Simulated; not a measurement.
```xyz
9
Lattice="3.1235 0.0000 0.0000 -1.5617 2.7050 0.0000 0.0000 0.0000 25.2012" Properties=species:S:1:pos:R:3 pbc="T T T"
N     1.5618    0.9017    7.7527
Ta    0.0000    0.0000    8.6599
N     0.0000    1.8034   10.0127
Ta    1.5618    0.9017   11.3025
N     0.0000    0.0000   12.6006
Ta    0.0000    1.8034   13.8987
N     1.5618    0.9017   15.1885
Ta    0.0000    0.0000   16.5413
N     0.0000    1.8034   17.4486
```

Computed without spin polarisation.

All numbers below come from DFT PBE, scalar-relativistic, plane waves, PAW.

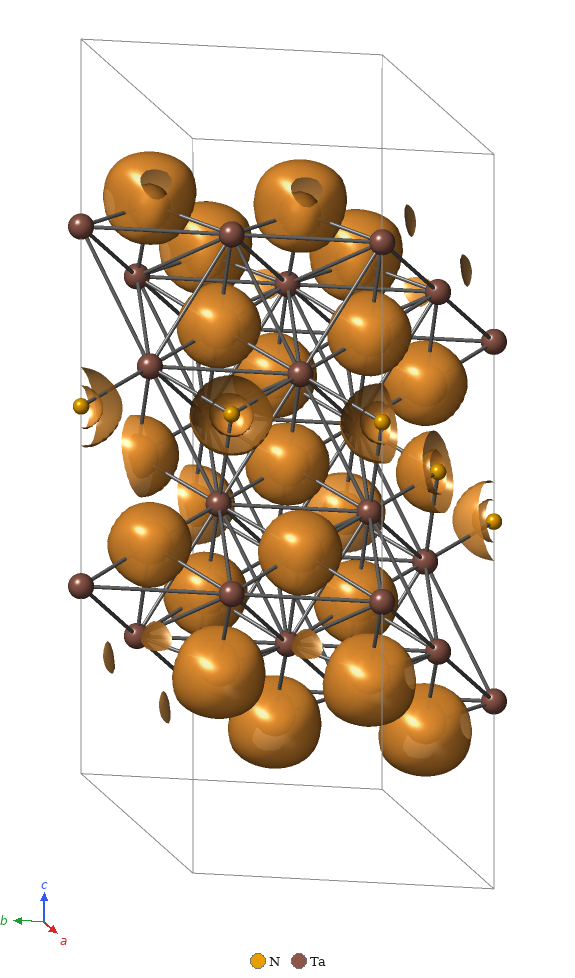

Ta4N5 (slab). Isosurface of the electron localisation function at 0.7 (orange), seen at an oblique angle. Core shells and regions of very low density are left out. Sticks mark near contacts.

Core electrons are frozen (PAW), and the valence fields are smoothed inside the atomic spheres.

> Describe the localisation domains.

The ELF exceeds this value in five regions wrapped around N (the valence shell of each), counted in one cell of 9 atoms. Counts are for one cell; the picture repeats the cell along the surface. Along the contacts the grid gives the following. Ta–N (2.02 Å): the ELF peaks at about 0.80 in the valence shell of N, 0.6 Å from its nucleus, and is about 0.30 at the midpoint (no shared electron pair shows on this line). Ta–Ta (3.12 Å): the ELF is about 0.20 at the midpoint: no shared electron pair shows on this line.

> Metal or insulator at this level of theory?

It has no gap at the Fermi level in this calculation.

Cost: the PBE relaxation behind this (9 atoms in its input) needed 2.1 min (wall time) on one thread of Arm Neoverse V1, with a peak memory of 0.47 GiB. The command was `dft run input.yaml --threads 1 --pin off --max-ram 2560MiB --backend cpu --events-out ev --progress --plain --runs-dir out`. The host was shared, so the time is rough. The program was a development build.
